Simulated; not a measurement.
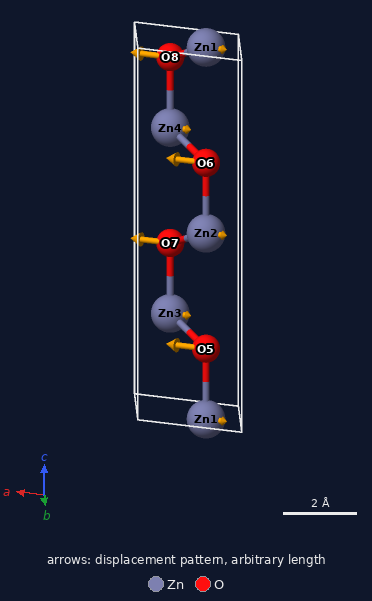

One vibrational mode of crystalline ZnO at the zone centre of a doubled cell. Displacements are drawn as orange arrows; their common scale and sign are arbitrary. The picture is a ball-and-stick view of the cell of the calculation, seen from a free direction.

All numbers below come from an electronic-structure code, DFT PBE, scalar-relativistic, plane waves, PAW. (plane-wave cutoff 420 eV; k-point mesh 12 × 12 × 4; occupations gaussian; smearing width 0.05 eV; no spin polarisation)

Frequencies are those without the non-analytic (LO–TO) term.

Question: What mode is this, and where does it lie in the spectrum?

Answer: This is a doubly degenerate mode (one member of the set is drawn) at 364 cm⁻¹, level 6 of 10, counted from below (the three translations aside). The O sublattice moves against the Zn sublattice, along a of the drawn cell; it stretches short O–Zn bonds (2.00 Å); the kinetic energy is shared as O 80 %, Zn 20 %. It repeats in both halves of the doubled cell: it is a zone-centre mode of the crystal.

Cost: the PBE phonon run behind this needed 4.1 min (wall time) on 2 threads of Arm Neoverse N1, with a peak memory of 0.79 GiB. Launch command: `dft run input.yaml --threads 2 --pin off --max-ram 5120MiB --backend cpu --events-out ev --progress --plain --runs-dir out`. The host was shared with other jobs. The program was a development build.
